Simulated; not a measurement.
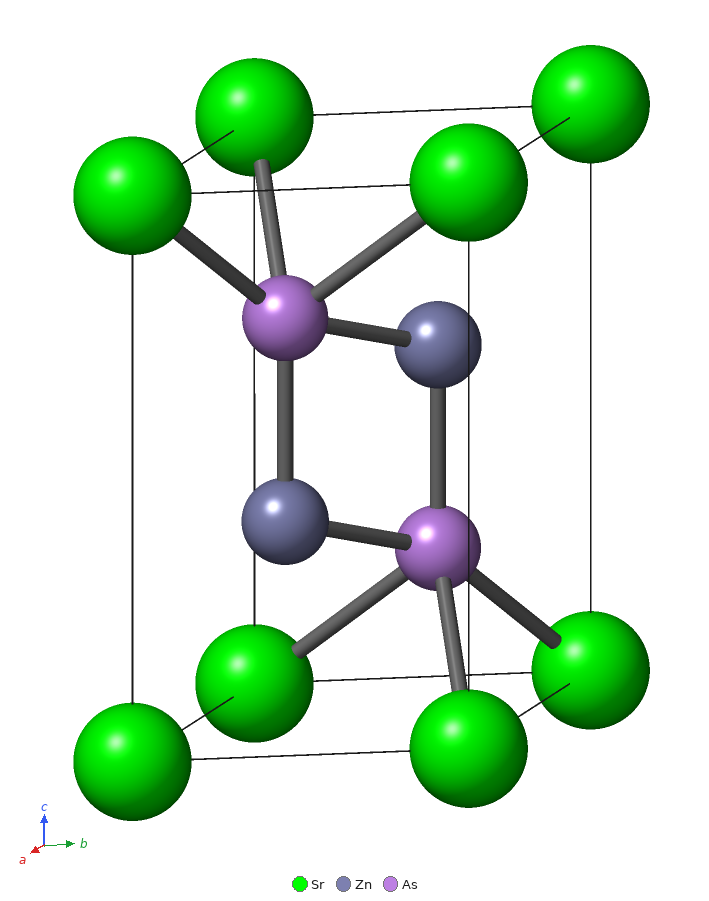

The crystal in a ball-and-stick representation, seen slightly off an axis. The frame is the conventional unit cell; atoms at its boundary are shown with their periodic copies.

The lattice constants are a = 4.184 Å, b = 4.184 Å, c = 7.179 Å, α = 90.00°, β = 90.00°, γ = 120.00°.

**Read off the composition.**

SrZn2As2. The cell holds 1 Sr, 2 Zn, 2 As, counting shared atoms by their share.

**What space-group symmetry does the structure have?**

P-3m1 (No. 164), with Sr on 1a, Zn on 2d and As on 2d.

**What extended units do the bonds make?**

With all bonds counted the structure is a three-dimensional framework. Leaving out the bonds to Sr, what remains is ZnAs layers parallel to (001).

Source of the structure: a structure listed in the Materials Project. A relaxation with the program, DFT, PBEsol, plane waves, PAW gave the geometry drawn.

Timing: the PBEsol relaxation behind this (5 atoms in its input) took 14 s of wall time on 2 threads of AMD EPYC 7R43 (Zen 3), with a peak memory of 0.51 GiB. The host was shared, so the time is rough. The program was a development build.
